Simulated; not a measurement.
# Single-point calculation, with input and output: ZrO2

The run: single-point calculation of ZrO2 (24 atoms in the cell). Method and program: DFT PBE, scalar-relativistic, plane waves, PAW, no spin polarisation.

The structure derives from an entry of the Crystallography Open Database. Figures and captions count atoms from 1; the log counts them from 0 in places.

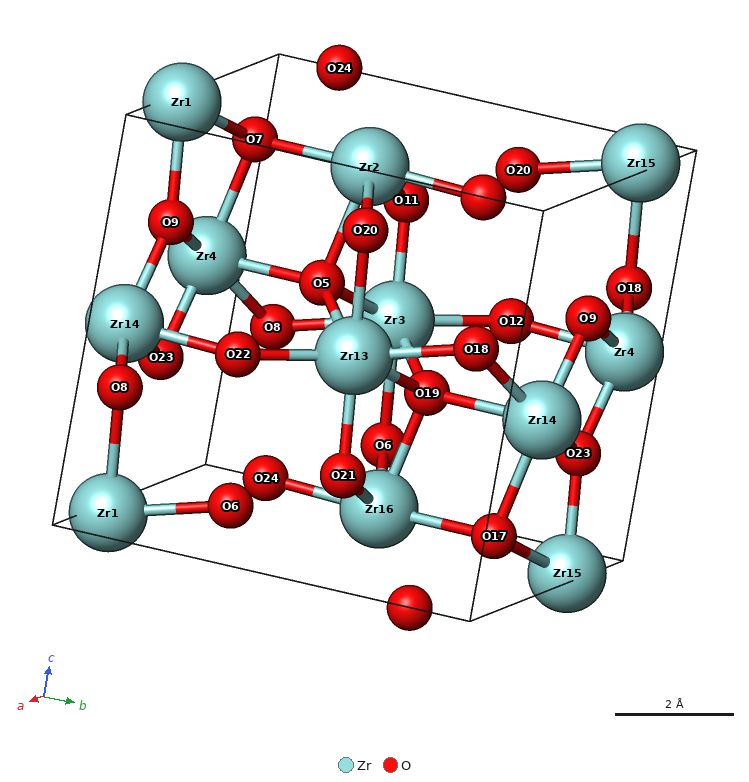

Figure 1. The structure as given in the input (ball-and-stick view of the reduced cell, seen slightly off an axis; atoms are numbered from 1 in the order of the input).

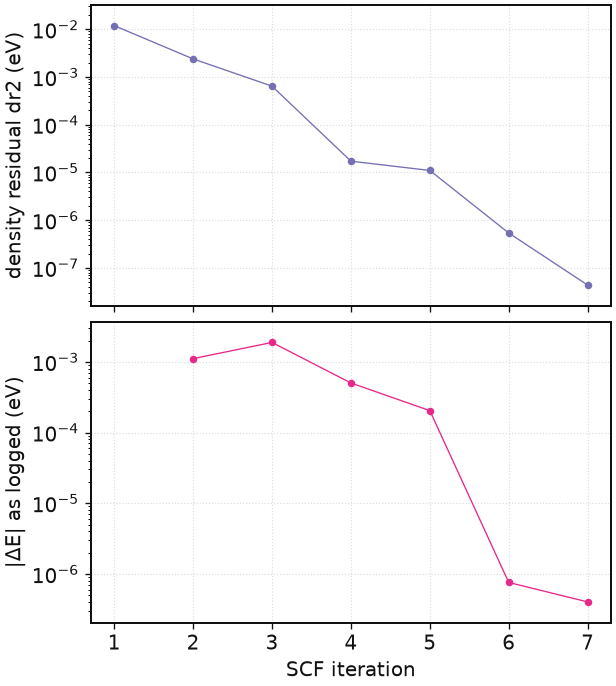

Figure 2. Convergence of the self-consistent field: density residual dr2 and size of the energy change against the SCF iteration. The residual falls at every step.

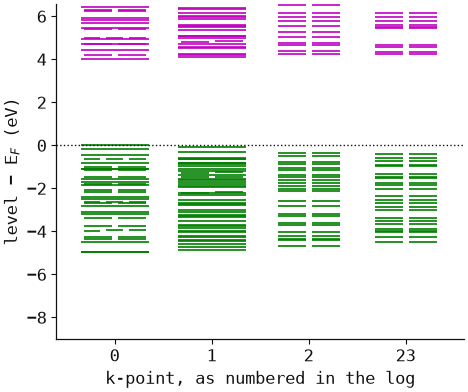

Figure 3. Kohn–Sham levels near the Fermi level (dotted) at the few k-points that the log prints; levels within 0.02 eV of each other stand side by side. Among these points the highest filled and lowest empty levels are 4.00 eV apart; the gap on the full mesh, 3.64 eV, has an edge at a point that isn't printed.

These pictures come from the run below.

### Input file
```yaml
crystal:
  lattice:
    - [-0.8539865131, 5.2327198348, 5.2365110953]
    - [4.2842795423, 0.0, 5.2287292831]
    - [5.1382660554, 5.2327198348, -0.0077818122]
  atoms:
    - { symbol: Zr, position: [0.987647998, 0.2220476252, 0.0548208507] }
    - { symbol: Zr, position: [0.0548208507, 0.235483526, 0.487647998] }
    - { symbol: Zr, position: [0.512352002, 0.2779523748, 0.4451791493] }
    - { symbol: Zr, position: [0.4451791493, 0.264516474, 0.012352002] }
    - { symbol: O, position: [0.3951098503, 0.0846756332, 0.3630537655] }
    - { symbol: O, position: [0.8630537655, 0.157160751, 0.3951098503] }
    - { symbol: O, position: [0.1048901497, 0.4153243668, 0.1369462345] }
    - { symbol: O, position: [0.6369462345, 0.342839249, 0.1048901497] }
    - { symbol: O, position: [0.3029637608, 0.0351322582, 0.0368505961] }
    - { symbol: O, position: [0.0368505961, 0.1250533849, 0.8029637608] }
    - { symbol: O, position: [0.1970362392, 0.4648677418, 0.4631494039] }
    - { symbol: O, position: [0.4631494039, 0.3749466151, 0.6970362392] }
    - { symbol: Zr, position: [0.487647998, 0.7220476252, 0.5548208507] }
    - { symbol: Zr, position: [0.5548208507, 0.735483526, 0.987647998] }
    - { symbol: Zr, position: [0.012352002, 0.7779523748, 0.9451791493] }
    - { symbol: Zr, position: [0.9451791493, 0.764516474, 0.512352002] }
    - { symbol: O, position: [0.8951098503, 0.5846756332, 0.8630537655] }
    - { symbol: O, position: [0.3630537655, 0.657160751, 0.8951098503] }
    - { symbol: O, position: [0.6048901497, 0.9153243668, 0.6369462345] }
    - { symbol: O, position: [0.1369462345, 0.842839249, 0.6048901497] }
    - { symbol: O, position: [0.8029637608, 0.5351322582, 0.5368505961] }
    - { symbol: O, position: [0.5368505961, 0.6250533849, 0.3029637608] }
    - { symbol: O, position: [0.6970362392, 0.9648677418, 0.9631494039] }
    - { symbol: O, position: [0.9631494039, 0.8749466151, 0.1970362392] }
basis:
  ecutwfc: 420
  ecutrho_ratio: 4
kpoints:
  mp_grid: { grid: [4, 4, 4] }
hamiltonian:
  xc: pbe
scf:
  occupations: { method: fixed }
output:
  forces: true
  stress: false
  eigenvalues: true
  core_levels:
    shells: { O: "1s", Zr: "3d" }
    counted_from: valence_top
    eps_inf: [[5.345, 0.0, 0.179], [0.0, 5.427, 0.0], [0.179, 0.0, 5.002]]
```

Launched with:
```bash
dft run input.yaml --threads 4 --pin off --max-ram 10240MiB --backend cpu --events-out ev --progress --plain --runs-dir out
```

### The program's output
```
Engine: dft, aarch64-unknown-linux-gnu
Pseudopotentials: kind: paw
Pseudopotential: Zr, paw, valence charge 12, recommended cutoff 420 eV (normal), Zr.paw
Pseudopotential: O, paw, valence charge 6, recommended cutoff 420 eV (normal), O.paw
Functional definition: PBE
  parameter kappa = 0.804
  parameter beta = 0.06672455060314922
  exchange = pbe_x(kappa = kappa, mu = beta*pi^2/3)
  correlation = pbe_c(beta = beta)
Crystal: 24 atoms, lattice volume = 281.520 Å³
Basis set: ecut = 420 eV, 5503 PW (Γ), exchange–correlation on 100×96×100 points (8 copies of the dense FFT grid, shifted against one another)
Bands: 120, of which v1, the nominal top of the filled ones, is band 96 counted from 1 (95 counted from 0)
Symmetry: 8 space group operations
Space group: P21/c (ITA 14), of the structure as read, at distance tolerance 6.6e-5 Å
k-points: 24 of 64
Non-local potential: Zr, projectors of the file, l = 0: 3, l = 1: 2, l = 2: 2, l = 3: 2
Non-local potential: O, projectors of the file, l = 0: 2, l = 1: 2, l = 2: 1
PAW form: soft (Blöchl's): semilocal exchange-correlation on the pseudo side does not see the compensation charge
PAW one-centre angular grid: Zr, 590 points (default); XC on 64 Gauss nodes
PAW one-centre angular grid: O, 110 points (default); XC on 64 Gauss nodes
Initial density: superposition of atomic densities (neutral atoms: chi_scale 0, normalization atom), corrected by the library's trained network
Initial wavefunctions: pseudopotential atomic-orbital guess
Functional: x = pbe(κ = 0.804, μ = 0.2195149727645171), c = pbe(β = 0.06672455060314922)
SCF iter   1: F=—  HF=-42592.173773 eV  |F-HF|=—  |Δ(HF+E_count)|=         —  Δρ=3.51e-3  dr2=1.19e-2  ethr=1.77e-3  ⟨swp⟩=3.2  Hψ=9404  notcnv=0  defer=457
preconditioner: auto → Resta (q_TF=auto, 2.560 Å⁻¹)  ε∞=4.1  [insulator: Δε(μ)=3.646 eV  Ē_g=16.719 eV  n_scr=74 (ndim 8)  ℏωp=29.4 eV  f_vac=0.025  ε∞_Penn≈4.1]
SCF iter   2: F=—  HF=-42592.174880 eV  |F-HF|=—  |Δ(HF+E_count)|=   1.11e-3  Δρ=1.83e-3  dr2=2.39e-3  ethr=6.19e-6  ⟨swp⟩=2.2  Hψ=5679  notcnv=0  defer=524
SCF iter   3: F=—  HF=-42592.176765 eV  |F-HF|=—  |Δ(HF+E_count)|=   1.88e-3  Δρ=7.55e-4  dr2=6.42e-4  ethr=1.24e-6  ⟨swp⟩=2.0  Hψ=3796  notcnv=0  defer=522
SCF iter   4: F=—  HF=-42592.177267 eV  |F-HF|=—  |Δ(HF+E_count)|=   5.02e-4  Δρ=9.85e-5  dr2=1.72e-5  ethr=3.34e-7  ⟨swp⟩=2.0  Hψ=4017  notcnv=0  defer=503
SCF iter   5: F=—  HF=-42592.177472 eV  |F-HF|=—  |Δ(HF+E_count)|=   2.04e-4  Δρ=6.99e-5  dr2=1.10e-5  ethr=8.94e-9  ⟨swp⟩=2.0  Hψ=4568  notcnv=0  defer=416
SCF iter   6: F=—  HF=-42592.177471 eV  |F-HF|=—  |Δ(HF+E_count)|=   7.57e-7  Δρ=1.34e-5  dr2=5.38e-7  ethr=5.74e-9  ⟨swp⟩=2.0  Hψ=3808  notcnv=0  defer=416
SCF iter   7: F=-42592.177472 eV  HF=-42592.177471 eV  |F-HF|=5.73e-8  |Δ(HF+E_count)|=   4.02e-7  Δρ=4.04e-6  dr2=4.36e-8  ethr=5.21e-11  ⟨swp⟩=12.7  Hψ=13542  notcnv=0
SCF 1 converged in 7 iterations: F = -42592.177472 eV  dr2 = 4.36e-8
  greatest PAW one-centre occupation: 0.995 electrons in one spin orbital (limit 2), on the Zr atom at site 15 (counted from 0), in its partial waves of l = 0
── core hole 1/3: 3d of Zr 0 ──
── 3d of Zr 0: 167.545 eV over the cell without the hole, in 12 iterations ──
── core hole 2/3: 1s of O 4 ──
── 1s of O 4: 516.439 eV over the cell without the hole, in 12 iterations ──
── core hole 3/3: 1s of O 8 ──
── 1s of O 8: 515.984 eV over the cell without the hole, in 12 iterations ──
SCF converged after 7 iterations
Free energy (F): -42592.177472 eV
Harris-Foulkes:  -42592.177471 eV  (|F-HF|=5.73e-8)
Internal energy: -42592.177472 eV  (E = F + TS)
E sigma→0 (E₀):  -42592.177472 eV
Fermi energy:    10.493276 eV
--- Per-component energies (eV) ---
  E_band       = -725.937721
  E_kinetic    = 5501.598129
  E_local      = -10139.881543  (includes V_loc(G=0)·N_el)
  E_nonlocal   = 1371.441855
  E_hartree    = 3401.230761
  E_xc         = -2494.480507
  E_vxc        = -3060.745263  (∫ρ·V_xc dr)
  E_paw        = -26151.797128  (= ΣΔE_a)
  E_vpaw       = -1200.860829  (= ΣTr[D̂ρ^β])
  E_aug_tail   = 0.039924  (compensation charges beyond the density's cutoff)
  E_ewald      = -14080.328962
  E_smearing   = -0.000000  (= −TS)
  E_closure    = 0.000000  (closes the sum)
  Σ components = -42592.177472   (vs F -42592.177472, Δ=0.00e0)
--- Forces (eV/Å), atoms counted from 1 ---
  atom   1  Zr     0.00026393    -0.00035423     0.00016286
  atom   2  Zr    -0.00026393    -0.00035423    -0.00016286
  atom   3  Zr    -0.00026393     0.00035423    -0.00016286
  atom   4  Zr     0.00026393     0.00035423     0.00016286
  atom   5  O     -0.00046882     0.00114775    -0.00036319
  atom   6  O      0.00046882     0.00114775     0.00036319
  atom   7  O      0.00046882    -0.00114775     0.00036319
  atom   8  O     -0.00046882    -0.00114775    -0.00036319
  atom   9  O      0.00102300    -0.00044818    -0.00008241
  atom  10  O     -0.00102300    -0.00044818     0.00008241
  atom  11  O     -0.00102300     0.00044818     0.00008241
  atom  12  O      0.00102300     0.00044818    -0.00008241
  atom  13  Zr     0.00026393    -0.00035423     0.00016286
  atom  14  Zr    -0.00026393    -0.00035423    -0.00016286
  atom  15  Zr    -0.00026393     0.00035423    -0.00016286
  atom  16  Zr     0.00026393     0.00035423     0.00016286
  atom  17  O     -0.00046882     0.00114775    -0.00036319
  atom  18  O      0.00046882     0.00114775     0.00036319
  atom  19  O      0.00046882    -0.00114775     0.00036319
  atom  20  O     -0.00046882    -0.00114775    -0.00036319
  atom  21  O      0.00102300    -0.00044818    -0.00008241
  atom  22  O     -0.00102300    -0.00044818     0.00008241
  atom  23  O     -0.00102300     0.00044818     0.00008241
  atom  24  O      0.00102300     0.00044818    -0.00008241
  max |Σ_I F_I| component: 5.64e-18 eV/Å
--- Band table (eV; the first three rows and the last of 24) ---
  k-point 0: bands = ["-37.0157", "-36.9729", "-36.9729", "-36.9563", "-36.9563", "-36.9533", "-36.9456", "-36.9441", "-15.6578", "-15.6242", "-15.6242", "-15.5999", "-15.5921", "-15.5686", "-15.5686", "-15.2569", "-15.1691", "-15.1178", "-15.0540", "-15.0526", "-15.0526", "-15.0231", "-14.9834", "-14.9834", "-14.9810", "-14.9690", "-14.9690", "-14.9559", "-14.9090", "-14.8929", "-14.8929", "-14.8316", "-7.0891", "-6.3980", "-6.3980", "-6.1356", "-6.1356", "-6.1211", "-5.9367", "-5.8367", "-5.3268", "-5.2309", "-5.1473", "-5.1473", "-5.0256", "-5.0256", "-5.0083", "-4.8985", "5.5136", "5.5408", "6.0168", "6.1417", "6.1545", "6.2309", "6.2309", "6.5131", "6.5326", "6.5326", "6.7355", "6.7355", "7.1255", "7.1255", "7.2909", "7.4105", "7.6737", "7.7889", "7.7889", "7.8788", "7.8788", "7.8800", "7.9755", "8.0767", "8.3229", "8.3229", "8.4089", "8.4089", "8.6271", "8.6971", "8.7015", "8.7712", "8.9113", "9.0418", "9.0418", "9.3288", "9.3288", "9.3715", "9.4070", "9.4627", "9.4627", "9.6843", "9.8362", "9.8362", "9.8435", "10.0366", "10.3168", "10.4933", "14.4945", "14.6784", "14.6784", "14.9203", "15.1811", "15.1811", "15.2024", "15.4496", "15.4833", "15.4842", "15.4842", "15.8900", "15.8900", "15.9540", "16.1662", "16.3272", "16.3940", "16.7197", "16.7197", "16.7841", "16.7841", "16.9428", "17.0952", "17.1143"]
  k-point 1: bands = ["-37.0105", "-36.9819", "-36.9710", "-36.9579", "-36.9541", "-36.9515", "-36.9455", "-36.9446", "-15.6322", "-15.6239", "-15.5932", "-15.5670", "-15.5606", "-15.5464", "-15.4780", "-15.3006", "-15.1622", "-15.1484", "-15.1176", "-15.0774", "-15.0702", "-15.0670", "-15.0288", "-15.0078", "-14.9808", "-14.9747", "-14.9561", "-14.9465", "-14.9249", "-14.9002", "-14.8719", "-14.8348", "-6.9390", "-6.4720", "-6.2750", "-6.0704", "-6.0670", "-5.9934", "-5.9325", "-5.8510", "-5.3371", "-5.3017", "-5.2394", "-5.2263", "-5.0903", "-5.0644", "-5.0105", "-4.9807", "5.6376", "5.7525", "5.9087", "6.0672", "6.1081", "6.2324", "6.2980", "6.4682", "6.5078", "6.6349", "6.7199", "6.7865", "6.9649", "7.1436", "7.2058", "7.2726", "7.4060", "7.4966", "7.7153", "7.7429", "7.8265", "7.9593", "8.1598", "8.2641", "8.2977", "8.3098", "8.5374", "8.5971", "8.6820", "8.8013", "8.8976", "8.9461", "8.9995", "9.0111", "9.1057", "9.2272", "9.2388", "9.2754", "9.4079", "9.5260", "9.6099", "9.6552", "9.6919", "9.8350", "9.8707", "9.9111", "10.2031", "10.4066", "14.5976", "14.6717", "14.7173", "14.9976", "15.0690", "15.1889", "15.3189", "15.3219", "15.4738", "15.5656", "15.5898", "15.8326", "15.9792", "16.0493", "16.0821", "16.3482", "16.4524", "16.5223", "16.6420", "16.8240", "16.8722", "17.1416", "17.1601", "17.4367"]
  k-point 2: bands = ["-36.9974", "-36.9974", "-36.9655", "-36.9655", "-36.9494", "-36.9494", "-36.9462", "-36.9462", "-15.6160", "-15.6160", "-15.5382", "-15.5382", "-15.5117", "-15.5117", "-15.3179", "-15.3179", "-15.2621", "-15.2621", "-15.1405", "-15.1405", "-15.0822", "-15.0822", "-15.0446", "-15.0446", "-14.9894", "-14.9894", "-14.9331", "-14.9331", "-14.9226", "-14.9226", "-14.8480", "-14.8480", "-6.6492", "-6.6492", "-6.0896", "-6.0896", "-5.9206", "-5.9206", "-5.8611", "-5.8611", "-5.3958", "-5.3958", "-5.3591", "-5.3591", "-5.1118", "-5.1118", "-5.0330", "-5.0330", "5.8282", "5.8282", "6.1018", "6.1018", "6.1568", "6.1568", "6.2954", "6.2954", "6.4705", "6.4705", "6.7808", "6.7808", "6.8863", "6.8863", "7.2116", "7.2116", "7.3146", "7.3146", "7.6810", "7.6810", "7.9212", "7.9212", "8.3795", "8.3795", "8.4390", "8.4390", "8.6212", "8.6212", "8.7368", "8.7368", "8.8992", "8.8992", "9.0272", "9.0272", "9.1132", "9.1132", "9.3473", "9.3473", "9.4211", "9.4211", "9.6219", "9.6219", "9.7231", "9.7231", "9.9819", "9.9819", "10.1475", "10.1475", "14.7446", "14.7446", "14.8716", "14.8716", "15.1684", "15.1684", "15.2300", "15.2300", "15.5414", "15.5414", "15.7606", "15.7606", "16.0234", "16.0234", "16.2942", "16.2942", "16.4365", "16.4365", "16.6616", "16.6616", "17.0066", "17.0066", "17.4554", "17.4554"]
  k-point 23: bands = ["-36.9832", "-36.9832", "-36.9771", "-36.9771", "-36.9522", "-36.9522", "-36.9462", "-36.9462", "-15.5202", "-15.5202", "-15.4613", "-15.4613", "-15.4232", "-15.4232", "-15.4057", "-15.4057", "-15.2591", "-15.2591", "-15.2568", "-15.2568", "-15.0594", "-15.0594", "-15.0224", "-15.0224", "-15.0070", "-15.0070", "-14.9569", "-14.9569", "-14.9435", "-14.9435", "-14.9200", "-14.9200", "-6.2863", "-6.2863", "-6.2361", "-6.2361", "-5.9324", "-5.9324", "-5.8153", "-5.8153", "-5.4703", "-5.4703", "-5.3414", "-5.3414", "-5.1856", "-5.1856", "-5.1649", "-5.1649", "5.9970", "5.9970", "6.2078", "6.2078", "6.4683", "6.4683", "6.5096", "6.5096", "6.5932", "6.5932", "6.8334", "6.8334", "6.9889", "6.9889", "7.1263", "7.1263", "7.4954", "7.4954", "7.6278", "7.6278", "7.8159", "7.8159", "7.9337", "7.9337", "8.1488", "8.1488", "8.4585", "8.4585", "8.6475", "8.6475", "8.7569", "8.7569", "8.9682", "8.9682", "9.0005", "9.0005", "9.1732", "9.1732", "9.5477", "9.5477", "9.5971", "9.5971", "9.7438", "9.7438", "9.9190", "9.9190", "10.0707", "10.0707", "14.7463", "14.7463", "14.8275", "14.8275", "15.0480", "15.0480", "15.1485", "15.1485", "15.9286", "15.9286", "15.9885", "15.9885", "16.0973", "16.0973", "16.2894", "16.2894", "16.4640", "16.4640", "16.6462", "16.6462", "17.3432", "17.3432", "17.6475", "17.6475"]
--- Core levels from the valence top (as output.core_levels.counted_from types it; a hole's nearest image at 6.8 Å) ---
  the holes have spin, beside a run without
  atom         alike  shell      binding/eV   shift/eV difference/eV images/eV   SCF
  Zr 0             8     3d         178.579     +0.000       167.545    +0.602    12
  O 4              8     1s         527.478     +0.422       516.439    +0.602    12
  O 8              8     1s         527.057     +0.000       515.984    +0.602    12
  the dataset of Zr with a 3d hole: scattering error 0.000 eV; free atom: scalar-relativistic, large and small components
  the two lines of Zr's 3d: 3d3/2 +1.430 eV and 3d5/2 -0.953 eV off its levels, 2 : 3 in strength
  the dataset of O with a 1s hole: scattering error 0.001 eV (0.001 eV in the local channel); free atom: scalar-relativistic, large and small components
  O 4 1s: large_charge_moments
  the highest filled level without a hole stands at 10.4933 eV, at the point (0.0000, 0.0000, 0.0000)
  Zr 0 3d: the alignment adds -0.0609 eV (standard deviation 0.0474 over 15 far atoms)
  O 4 1s: the alignment adds -0.0555 eV (standard deviation 0.0886 over 10 far atoms)
  O 8 1s: the alignment adds -0.0224 eV (standard deviation 0.1052 over 10 far atoms)
  a level is its difference with the images' term at an eps_inf of [[5.345, 0, 0.179], [0, 5.427, 0], [0.179, 0, 5.002]], the alignment and the highest filled level
```

### Results in brief

```tsv
quantity	value
outcome	converged
space group (tolerance 0.01 Å)	P2₁/c (14)
electrons treated	192
free energy	−42592.1775 eV
Fermi energy	10.493 eV
gap on the k-point mesh	3.64 eV
largest force (length of the vector)	0.001 eV/Å
hardware	4 threads of Arm Neoverse N1, 98 GiB of memory available, shared host
wall time	11 min (CPU time 44 min)
peak memory	2.2 GiB
```
